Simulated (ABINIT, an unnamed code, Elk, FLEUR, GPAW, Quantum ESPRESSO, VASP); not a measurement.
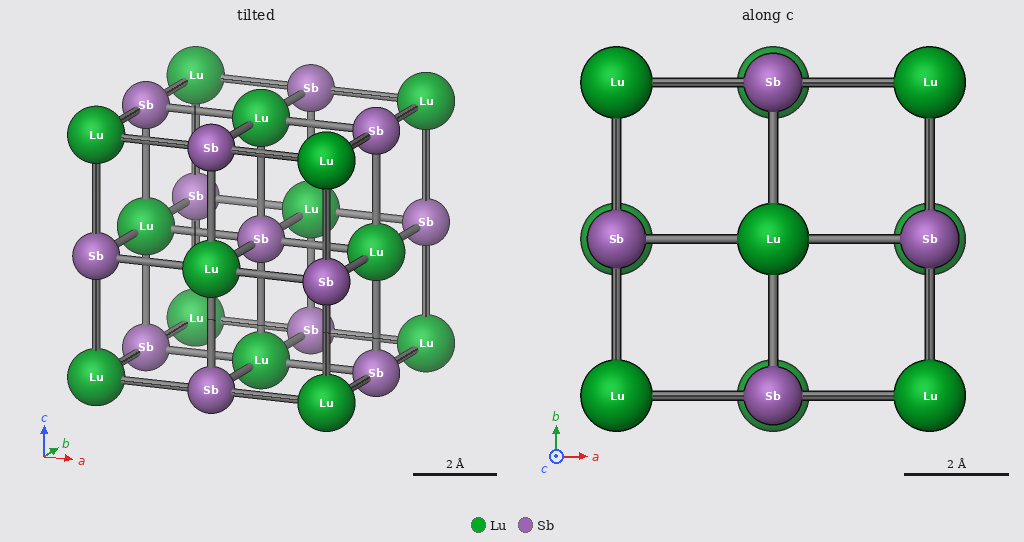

LuSb, rock salt (NaCl type), space group Fm-3m (No. 225), a = 6.079 Å, b = 6.079 Å, c = 6.079 Å, α = 90.00°, β = 90.00°, γ = 90.00° (28.08 Å³/atom). Structure drawing (ball-and-stick), viewed slightly off an axis and along the c axis. The edges of the conventional unit cell are marked. The cell is a structure listed in the Materials Project.

The cell was scaled uniformly, at fixed shape and fractional positions, in eight programs or potential sets. Alike in all runs: functional PBE; k mesh 8 × 8 × 8 on the run's cell of 2 atoms; occupations fermi-dirac, width 0.05 eV; no spin polarisation; no spin-orbit coupling.

Energies from Elk (all-electron):

| volume (Å³/atom) | E − E(lowest point) (meV/atom) |
| --- | --- |
| 26.391 | 27.58 |
| 26.953 | 13.11 |
| 27.514 | 4.05 |
| 28.076 | 0.00 |
| 28.637 | 0.50 |
| 29.199 | 5.03 |
| 29.760 | 13.28 |

> Fit a third-order Birch-Murnaghan equation of state to these points.

V0 = 28.29 Å³/atom (a0 = 6.094 Å), B0 = 62.3 GPa and B0′ = 3.9. V0 lies 0.8 % above the volume of the cell as given.

The same fit in all programs:

```tsv
program	V0 (Å³/atom)	a0 (Å)	B0 (GPa)	B0′
Elk (all-electron)	28.29	6.094	62.3	3.9
GPAW (PAW data 1.2.1)	28.28	6.093	62.3	4.0
unnamed code (unnamed-code PAW soft_1)	28.29	6.094	62.2	3.9
VASP (PBE potentials, release 64 Lu, Sb)	28.39	6.101	61.9	3.9
unnamed-code LAPW (all-electron)	?	?	?	?
FLEUR (all-electron)	28.29	6.094	62.2	3.9
Quantum ESPRESSO (SSSP 1.3 efficiency)	28.30	6.095	62.5	3.9
ABINIT (JTH PAW PBE v2.0)	28.26	6.092	62.9	4.0
```

> What does unnamed-code LAPW (all-electron) give?

V0 = 28.29 Å³/atom, a0 = 6.094 Å, B0 = 62.2 GPa and B0′ = 3.9. The other rows span 28.26 to 28.39 Å³/atom and 61.9 to 62.9 GPa.

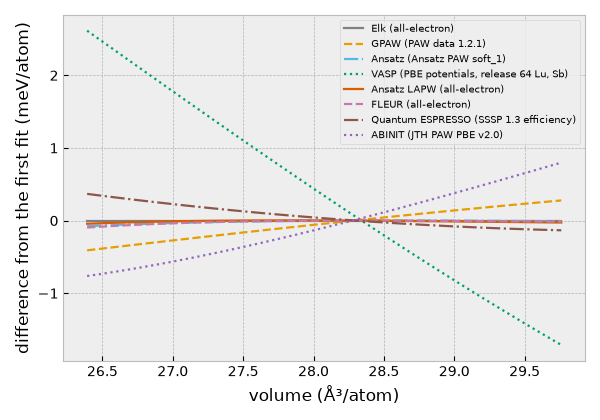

Each fitted curve, counted from its own minimum, less that of Elk (all-electron). With one functional throughout, the spread comes from potentials, basis sets and numerical settings; B0′ is uncertain by a few tenths over so narrow a range.

Notes on single rows: GPAW (PAW data 1.2.1): one-centre terms of the f shell are cut off.

Wall-clock times with 2 atoms in the input, where recorded: PBE equation of state in the unnamed code (2 runs), 15 s to 2.4 min each on one thread. The times give a sense of scale. The hosts were shared, and the unnamed code was a development build. The version of Quantum ESPRESSO was 7.5.
